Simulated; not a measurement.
**Single-point calculation of Ti3O (part 1 of 2)**

System: Ti3O (P6₃/mcm, 8 atoms in the cell).
Method: DFT r2SCAN, scalar-relativistic, plane waves, PAW, spin-polarised.

The structure derives from a Materials Project entry. It belongs to a series of runs on one base structure; here: structure listed in a database for this formula (P6_3/mcm, No. 193). Figures and captions count atoms from 1; the log counts them from 0 in places.

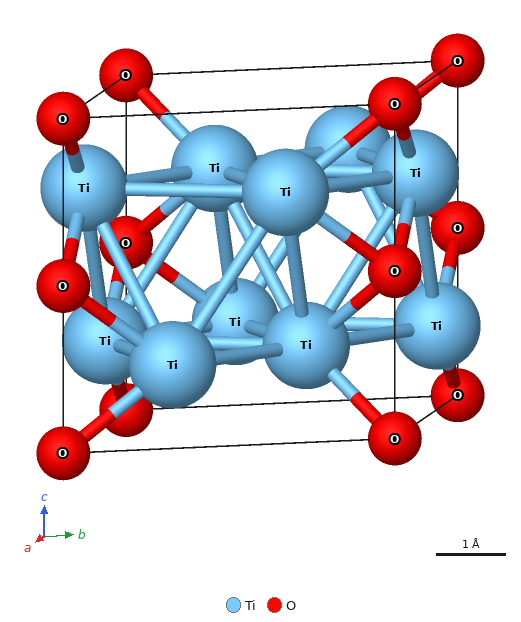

**Figure 1.** The structure as given in the input (ball-and-stick view of the cell of the calculation, seen slightly off an axis).

Summary

```json
{"quantity": "outcome", "value": "converged"}
{"quantity": "space group (tolerance 0.01 Å)", "value": "P6₃/mcm (193)"}
{"quantity": "electrons treated", "value": "84"}
{"quantity": "free energy", "value": "−16169.5941 eV"}
{"quantity": "Fermi energy", "value": "14.105 eV"}
{"quantity": "gap on the k-point mesh", "value": "none (metallic)"}
{"quantity": "net moment of the cell", "value": "0.00 μB"}
{"quantity": "integrated absolute moment", "value": "0.00 μB"}
{"quantity": "pressure", "value": "−2.35 GPa"}
{"quantity": "largest force (length of the vector)", "value": "0.241 eV/Å"}
{"quantity": "hardware", "value": "1 thread of Intel Xeon (Granite Rapids), 192 GiB of memory available, shared host"}
{"quantity": "wall time", "value": "42 s"}
{"quantity": "peak memory", "value": "0.81 GiB"}
```

Remarks

The electronic state found may not be the lowest one. Warnings of the run: starting moments were lost or changed; no lower state was ruled out.

The input
```yaml
crystal:
  lattice:
    - [5.1268456201, 0.0, 0.0]
    - [-2.5634228101, 4.4399785483, 0.0]
    - [0.0, 0.0, 4.911188]
  atoms:
    - { symbol: Ti, position: [0.0, 0.670293, 0.75], spin: 1.0 }
    - { symbol: Ti, position: [0.0, 0.329707, 0.25], spin: 1.0 }
    - { symbol: Ti, position: [0.670293, 0.0, 0.75], spin: 1.0 }
    - { symbol: Ti, position: [0.670293, 0.670293, 0.25], spin: 1.0 }
    - { symbol: Ti, position: [0.329707, 0.329707, 0.75], spin: 1.0 }
    - { symbol: Ti, position: [0.329707, 0.0, 0.25], spin: 1.0 }
    - { symbol: O, position: [0.0, 0.0, 0.5] }
    - { symbol: O, position: [0.0, 0.0, 0.0] }
basis:
  ecutwfc: 500
kpoints:
  mp_grid: { grid: [6, 6, 4] }
hamiltonian:
  xc: r2scan
scf:
  occupations: { method: gaussian, width: 0.1 }
  lower_state_search: "off"
output:
  forces: true
  stress: true
  eigenvalues: true
  populations: true
magnetization:
  spin_polarized: true
```

Run as:
```bash
dft run input.yaml --threads 1 --pin off --max-ram 2560MiB --backend cpu --events-out ev --progress --plain --runs-dir out
```

The program's output
```
Engine: dft, x86_64-unknown-linux-gnu
Pseudopotentials: kind: paw
Pseudopotential: Ti, paw, valence charge 12, recommended cutoff 500 eV (meta_gga), Ti.paw
Pseudopotential: O, paw, valence charge 6, recommended cutoff 500 eV (meta_gga), O.paw
Functional definition: r2SCAN
  parameter k0 = 0.174
  parameter k1 = 0.065
  parameter a1 = 4.9479
  exchange = r2scan_x(k0 = k0, k1 = k1, a1 = a1)
  correlation = r2scan_c
Crystal: 8 atoms, lattice volume = 111.794 Å³
Basis set: ecut = 500 eV, 2861 PW (Γ), exchange–correlation on 160×160×144 points (64 copies of the dense FFT grid, shifted against one another)
Bands: 54, of which v1, the nominal top of the filled ones, is band 42 counted from 1 (41 counted from 0)
Symmetry: 24 space group operations
Space group: P63/mcm (ITA 193), of the structure as read, at distance tolerance 4.8e-5 Å
Magnetic group: BNS 193.253 (UNI 1483), of the structure as read, at distance tolerance 4.8e-5 Å
k-points: 21 of 144
Non-local potential: Ti, projectors of the file, l = 0: 3, l = 1: 2, l = 2: 3, l = 3: 1
Non-local potential: O, projectors of the file, l = 0: 2, l = 1: 2, l = 2: 1
PAW form: soft (Blöchl's): semilocal exchange-correlation on the pseudo side does not see the compensation charge
PAW frozen core: Ti, regenerated for the run's functional (the file was generated under x = pbe(κ = 0.804, μ = 0.2195149727645171), c = pbe(β = 0.06672455060314922))
PAW frozen core: O, regenerated for the run's functional (the file was generated under x = pbe(κ = 0.804, μ = 0.2195149727645171), c = pbe(β = 0.06672455060314922))
PAW one-centre angular grid: Ti, 590 points (default); XC on 160 Gauss nodes
PAW one-centre angular grid: O, 302 points (default); XC on 160 Gauss nodes
Initial density: superposition of atomic densities (chi_scale 0.1, normalization cell, long waves kept (reshape's long-wave potential 0.07 eV rms))
Starting moments: Σ|m| = 6 μB on 6 of 8 sites
Initial wavefunctions: pseudopotential atomic-orbital guess
Functional: x = r2scan, c = r2scan; τ floored in thin density (d = 2e-4 eV/Å³)
SCF iter   1: F=-16146.360671 eV  HF=-16173.833268 eV  |F-HF|=2.75e1  |Δ(HF+E_count)|=         —  Δρ=8.32e-2 (↑8.32e-2 ↓7.39e-2)  dr2=3.18e1  dr2_τ=1.95e-1  dr2_m=1.98e0  M=2.221 μB ∫|m|=2.533 μB  β_m=0.30  ethr=3.10e-3  ⟨swp⟩=5.3  Hψ=9021  notcnv=0
preconditioner: auto → Kerker (q_TF=auto, 2.601 Å⁻¹)  [metal: Δε(μ)=0.036 eV  Ē_g=6.243 eV  σ=0.100 eV  W_gap=0.20  n_scr=28 (ndim 8)  ℏωp=21.1 eV  f_vac=0.000  D(μ)=8.24/eV (n_scr^D=82)]
spin=Collinear: Kerker preconditioning applied to the charge; magnetization (m = ρ↑ − ρ↓) channel mixes plain (no charge-response kernel on spin).
SCF iter   2: F=-16164.444394 eV  HF=-16170.323356 eV  |F-HF|=5.88e0  |Δ(HF+E_count)|=    3.51e0  Δρ=5.04e-2 (↑5.04e-2 ↓3.68e-2)  dr2=8.36e0  dr2_τ=8.88e-2  dr2_m=1.30e0  M=1.702 μB ∫|m|=1.960 μB  β_m=0.30  ethr=3.10e-3  ⟨swp⟩=3.0  Hψ=4384  notcnv=0  defer=181  κ⁻¹=1.0e0(r=1)
SCF iter   3: F=-16168.197478 eV  HF=-16169.677208 eV  |F-HF|=1.48e0  |Δ(HF+E_count)|=   6.46e-1  Δρ=3.53e-2 (↑3.53e-2 ↓2.75e-2)  dr2=2.84e0  dr2_τ=3.22e-2  dr2_m=7.86e-1  M=1.416 μB ∫|m|=1.625 μB  β_m=0.30  ethr=3.10e-3  ⟨swp⟩=2.1  Hψ=3828  notcnv=0  defer=177  κ⁻¹=1.7e-2(r=2)
SCF iter   4: F=-16169.375767 eV  HF=-16169.317736 eV  |F-HF|=5.80e-2  |Δ(HF+E_count)|=   3.59e-1  Δρ=2.70e-2 (↑1.91e-2 ↓2.70e-2)  dr2=3.27e-1  dr2_τ=1.87e-2  dr2_m=4.45e-1  M=1.251 μB ∫|m|=1.414 μB  β_m=0.30  ethr=3.10e-3  ⟨swp⟩=2.8  Hψ=3845  notcnv=0  defer=161  κ⁻¹=9.5e-4(r=3)
SCF iter   5: F=-16169.429549 eV  HF=-16169.404659 eV  |F-HF|=2.49e-2  |Δ(HF+E_count)|=   8.69e-2  Δρ=1.78e-2 (↑1.75e-2 ↓1.78e-2)  dr2=1.34e-1  dr2_τ=8.50e-3  dr2_m=3.03e-1  M=0.990 μB ∫|m|=1.141 μB  β_m=0.30  ethr=3.90e-4  ⟨swp⟩=2.6  Hψ=4454  notcnv=0  defer=151  κ⁻¹=9.3e-5(r=4)
SCF iter   6: F=-16169.534034 eV  HF=-16169.446785 eV  |F-HF|=8.72e-2  |Δ(HF+E_count)|=   4.21e-2  Δρ=1.44e-2 (↑1.38e-2 ↓1.44e-2)  dr2=9.49e-3  dr2_τ=3.80e-3  dr2_m=1.99e-1  M=0.795 μB ∫|m|=0.927 μB  β_m=0.30  ethr=1.60e-4  ⟨swp⟩=2.0  Hψ=3110  notcnv=0  defer=151  κ⁻¹=3.9e-5(r=5)
SCF iter   7: F=-16169.557134 eV  HF=-16169.498772 eV  |F-HF|=5.84e-2  |Δ(HF+E_count)|=   5.20e-2  Δρ=1.20e-2 (↑1.20e-2 ↓1.09e-2)  dr2=2.35e-3  dr2_τ=2.31e-3  dr2_m=1.34e-1  M=0.625 μB ∫|m|=0.745 μB  β_m=0.30  ethr=1.13e-5  ⟨swp⟩=2.5  Hψ=4251  notcnv=0  defer=145  κ⁻¹=4.3e-6(r=6)
SCF iter   8: F=-16169.570332 eV  HF=-16169.530255 eV  |F-HF|=4.01e-2  |Δ(HF+E_count)|=   3.15e-2  Δρ=9.38e-3 (↑9.17e-3 ↓9.38e-3)  dr2=2.66e-4  dr2_τ=1.36e-3  dr2_m=8.81e-2  M=0.497 μB ∫|m|=0.606 μB  β_m=0.47  ethr=2.80e-6  ⟨swp⟩=2.5  Hψ=4236  notcnv=0  defer=145
Mixer restart at iter 8: flushing history
spin-set hold released at iteration 8 (site moments contracting): the magnetisation degrees of freedom join the quasi-Newton model from the next iteration; the mixer history was flushed
SCF iter   9: F=-16169.580069 eV  HF=-16169.557916 eV  |F-HF|=2.22e-2  |Δ(HF+E_count)|=   2.77e-2  Δρ=6.15e-3 (↑6.12e-3 ↓6.15e-3)  dr2=1.85e-4  dr2_τ=6.29e-4  dr2_m=3.84e-2  M=0.375 μB ∫|m|=0.469 μB  β_m=1.20  ethr=3.17e-7  ⟨swp⟩=2.5  Hψ=4177  notcnv=0  defer=145  κ⁻¹=1.0e0(r=1)
SCF iter  10: F=-16169.592409 eV  HF=-16169.583314 eV  |F-HF|=9.10e-3  |Δ(HF+E_count)|=   2.54e-2  Δρ=5.42e-4 (↑5.42e-4 ↓3.55e-4)  dr2=1.81e-4  dr2_τ=1.38e-5  dr2_m=1.34e-4  M=0.115 μB ∫|m|=0.157 μB  β_m=1.20  ethr=2.20e-7  ⟨swp⟩=3.0  Hψ=4795  notcnv=0  defer=145  κ⁻¹=3.1e-3(r=2)
SCF iter  11: F=-16169.593414 eV  HF=-16169.589407 eV  |F-HF|=4.01e-3  |Δ(HF+E_count)|=   6.09e-3  Δρ=3.47e-4 (↑3.47e-4 ↓2.67e-4)  dr2=8.56e-5  dr2_τ=3.21e-6  dr2_m=6.05e-5  M=0.074 μB ∫|m|=0.096 μB  β_m=1.20  ethr=2.15e-7  ⟨swp⟩=2.7  Hψ=4162  notcnv=0  defer=145  κ⁻¹=7.5e-4(r=3)
SCF iter  12: F=-16169.593965 eV  HF=-16169.593192 eV  |F-HF|=7.73e-4  |Δ(HF+E_count)|=   3.79e-3  Δρ=1.16e-4 (↑1.16e-4 ↓1.11e-4)  dr2=2.72e-5  dr2_τ=3.64e-7  dr2_m=3.51e-6  M=0.026 μB ∫|m|=0.034 μB  β_m=1.20  ethr=1.02e-7  ⟨swp⟩=3.0  Hψ=4216  notcnv=0  defer=151  κ⁻¹=1.6e-4(r=4)
SCF iter  13: F=-16169.594055 eV  HF=-16169.594041 eV  |F-HF|=1.36e-5  |Δ(HF+E_count)|=   8.50e-4  Δρ=4.25e-5 (↑4.25e-5 ↓3.87e-5)  dr2=6.15e-6  dr2_τ=8.18e-8  dr2_m=3.83e-7  M=-0.003 μB ∫|m|=0.004 μB  β_m=1.20  ethr=3.23e-8  ⟨swp⟩=3.0  Hψ=4257  notcnv=0  defer=153  κ⁻¹=2.8e-5(r=5)
SCF iter  14: F=-16169.594052 eV  HF=-16169.594004 eV  |F-HF|=4.73e-5  |Δ(HF+E_count)|=   3.70e-5  Δρ=2.88e-5 (↑2.88e-5 ↓2.14e-5)  dr2=1.90e-6  dr2_τ=3.10e-8  dr2_m=3.07e-7  M=-0.007 μB ∫|m|=0.009 μB  β_m=1.06  ethr=7.32e-9  ⟨swp⟩=2.0  Hψ=3960  notcnv=0  defer=153  κ⁻¹=8.2e-6(r=6)
SCF iter  15: F=-16169.594055 eV  HF=-16169.594025 eV  |F-HF|=2.98e-5  |Δ(HF+E_count)|=   2.06e-5  Δρ=1.80e-5 (↑1.68e-5 ↓1.80e-5)  dr2=4.92e-7  dr2_τ=1.28e-8  dr2_m=1.95e-7  M=-0.005 μB ∫|m|=0.007 μB  β_m=1.20  ethr=2.27e-9  ⟨swp⟩=2.0  Hψ=3893  notcnv=0  defer=153  κ⁻¹=2.5e-6(r=7)
SCF iter  16: F=-16169.594058 eV  HF=-16169.594055 eV  |F-HF|=2.71e-6  |Δ(HF+E_count)|=   3.05e-5  Δρ=8.37e-6 (↑6.33e-6 ↓8.37e-6)  dr2=7.91e-8  dr2_τ=2.91e-9  dr2_m=2.59e-8  M=-0.001 μB ∫|m|=0.002 μB  β_m=0.46  ethr=1.19e-10  ⟨swp⟩=10.3  Hψ=11084  notcnv=0  κ⁻¹=4.6e-7(r=8)
SCF iter  17: F=-16169.594059 eV  HF=-16169.594058 eV  |F-HF|=3.15e-7  |Δ(HF+E_count)|=   2.71e-6  Δρ=4.51e-6 (↑3.26e-6 ↓4.51e-6)  dr2=2.58e-8  dr2_τ=1.00e-9  dr2_m=4.43e-9  M=-0.000 μB ∫|m|=0.000 μB  β_m=1.18  ethr=9.42e-11  ⟨swp⟩=5.1  Hψ=7952  notcnv=0  κ⁻¹=1.3e-7(r=8)
SCF iter  18: F=-16169.594059 eV  HF=-16169.594058 eV  |F-HF|=3.55e-7  |Δ(HF+E_count)|=   3.56e-8  Δρ=1.83e-6 (↑1.83e-6 ↓1.78e-6)  dr2=2.19e-9  dr2_τ=1.89e-10  dr2_m=2.47e-9  M=0.001 μB ∫|m|=0.001 μB  β_m=1.20  ethr=3.07e-11  ⟨swp⟩=4.6  Hψ=7132  notcnv=0  κ⁻¹=1.2e-5(r=8)
SCF iter  19: F=-16169.594059 eV  HF=-16169.594058 eV  |F-HF|=2.14e-7  |Δ(HF+E_count)|=   1.56e-7  Δρ=1.24e-6 (↑1.19e-6 ↓1.24e-6)  dr2=8.68e-10  dr2_τ=8.03e-11  dr2_m=1.12e-9  M=0.000 μB ∫|m|=0.001 μB  β_m=1.20  ethr=2.61e-12  ⟨swp⟩=3.0  Hψ=4712  notcnv=0  κ⁻¹=5.1e-6(r=8)
iter 20 did not close the SCF: its close was put off for a magnetic moment that had not settled (scf_convergence_deferred on its scf_iter line)
SCF iter  20: F=-16169.594059 eV  HF=-16169.594058 eV  |F-HF|=4.32e-8  |Δ(HF+E_count)|=   1.90e-7  Δρ=6.81e-7 (↑5.87e-7 ↓6.81e-7)  dr2=2.76e-10  dr2_τ=2.34e-11  dr2_m=3.11e-10  M=0.000 μB ∫|m|=0.000 μB  β_m=0.30  ethr=1.03e-12  ⟨swp⟩=3.1  Hψ=4914  notcnv=0  κ⁻¹=5.1e-6(r=8)
SCF iter  21: F=-16169.594059 eV  HF=-16169.594059 eV  |F-HF|=2.29e-9  |Δ(HF+E_count)|=   4.58e-8  Δρ=3.20e-7 (↑2.85e-7 ↓3.20e-7)  dr2=5.01e-11  dr2_τ=3.64e-12  dr2_m=7.43e-11  M=-0.000 μB ∫|m|=0.000 μB  ethr=1.00e-12  ⟨swp⟩=1.0  Hψ=6781  notcnv=0
WARN: the starting moments were not kept: the SCF closed with an absolute magnetisation of 5.7e-5 μB, where they sum to 6 μB in size (6 sites). That is at most 0.1 of that sum. Measured as dr2_m measures the in/out step, that magnetisation stands 1.9e-10 eV from none, at or under the dr2_threshold of 1.0e-7 eV: it is no larger than a step whose dr2_m would equal this threshold. The system may hold no moment; this SCF shows only that its start led to no more than that. To try another start: raise the starting moments (crystal.atoms[].spin, magnetization.per_species, magnetization.initial_magnetization, or on a non-collinear deck that types none of these the spinor_matrix: blocks that start its atoms; where the total moment is fixed, keep their sum and leave initial_magnetization as it is; typed ones take the place of any that the run laid by itself, positive ones on a crystal's lanthanoids without a Hubbard term where scf.initial_density.shell_occupations: [] is typed) or, if the notice of its spin-set hold's release reads "site moments contracting" or "site moments show no strong build", lengthen the hold (scf.mixing.spin_hold: { on: { confirm: 4 } }). Each may lead to a state that holds a moment. A second SCF, from the converged charge density, with the starting moments and any scf.initial_density.shell_occupations laid on it anew, would have followed, and was not run: the deck does not ask for one (magnetization.retry_lost_moments is false, the default). To let it run, set magnetization.retry_lost_moments: true and run the deck again, where that key's refused combinations let it; where memory then withholds it, that run's warning says so.
SCF 1 converged in 21 iterations: F = -16169.594059 eV  dr2 = 5.01e-11
  greatest PAW one-centre occupation: 1.002 electrons in one spin orbital (limit 2), on the Ti atom at site 5 (counted from 0), in its partial waves of l = 1
```
